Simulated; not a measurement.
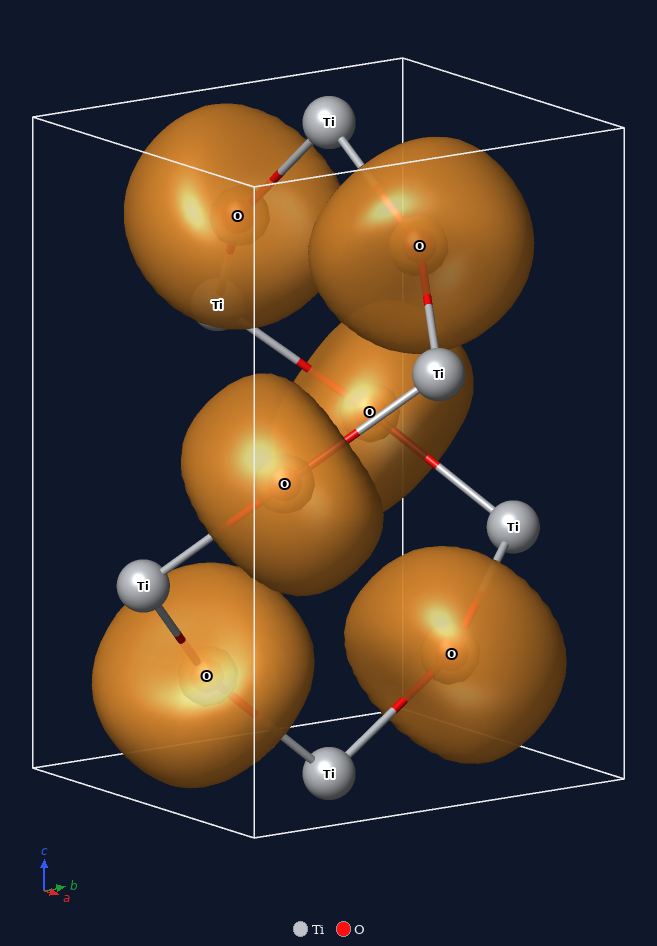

Figure. TiO$_{2}$. Isosurface of the electron localisation function at 0.6 (orange), seen slightly off an axis. Core shells and regions of very low density are left out. Sticks mark near contacts.

Space group P3₁21; a structure from a database of computed crystals, not necessarily the ambient phase.

The calculation used Kohn-Sham DFT of a periodic cell, RPBE, built-in PAW.

In a PAW calculation such maps are meaningful between the atoms, not at the nuclei.

Question: Describe the localisation domains.

Answer: The surface consists of six regions wrapped around O (the valence shell of each), counted in one cell of 9 atoms. Any copies at cell faces, edges or corners count once. Profiles from the grid: Ti–O (1.83 Å): the ELF peaks at about 0.80 in the valence shell of O, 0.6 Å from its nucleus, and is about 0.25 at the midpoint: no shared electron pair shows on this line.

Question: Metal or insulator at this level of theory?

Answer: It is gapped, with a Kohn–Sham gap of 3.3 eV on the k-point mesh (the band edges may lie off the mesh, which would make the gap smaller).

Time and hardware: the RPBE cell relaxation behind this (9 atoms in its input) needed 77 s of wall time on 4 threads of Arm Neoverse V2, with a peak memory of 0.58 GiB. The command was `dft run input.yaml --threads 4 --pin off --max-ram 11264MiB --backend cpu --events-out ev --progress --plain --runs-dir out`. The host was shared with other jobs. The program was a development build.
